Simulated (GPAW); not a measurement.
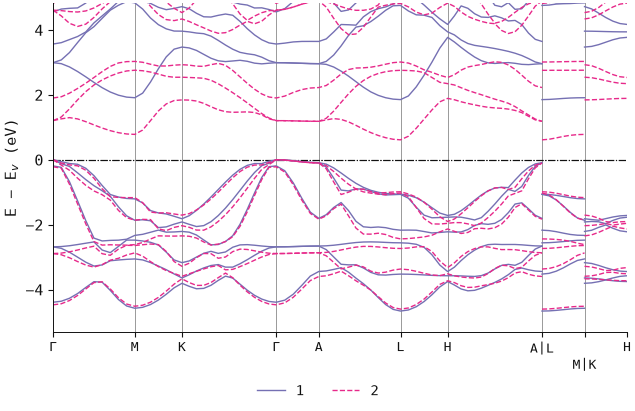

Band structures of ZrSeS, space group P3m1 (No. 156), 3 atoms in the cell (a = 3.750 Å, c = 6.235 Å (hexagonal axes)), by two methods on the same cell. Each is counted from its own valence-band top.

> Which curve is which? The methods: PBEsol, PBEsol+U (8 eV).

1 is PBEsol+U (8 eV); 2 is PBEsol. PBEsol+U (8 eV) gives a gap of 1.85 eV along the path and PBEsol gives a gap of 0.61 eV along the path.

Settings. PBEsol+U (8 eV): Zr d U = 8 eV, PAW data sets generated in the run's folder for this functional, no spin polarisation, no spin-orbit coupling, 7×7×4 k mesh, 600 eV cutoff, Fermi-Dirac smearing of 0.05 eV (GPAW 26.7.0). PBEsol: PAW data sets generated in the run's folder for this functional, no spin polarisation, no spin-orbit coupling, 6×6×3 k mesh, 600 eV cutoff, Fermi-Dirac smearing of 0.05 eV (GPAW).

The cell is at 4 GPa in PBEsol+U (8 eV) and −3 GPa in PBEsol. Spin-orbit coupling is left out, which matters for Se. The cell comes from a database of computed structures, and whether it is the stable form of this composition wasn't checked. LDA, GGA and most meta-GGA functionals understate gaps.

Wall-clock times with 3 atoms in the input: PBEsol band structure, 37 s on one thread of AMD EPYC 9R45 (Zen 5); PBEsol+U band structure, 2.2 min on one thread of Arm Neoverse V1. This isn't a like-for-like benchmark. The hosts were shared, so the times are rough.
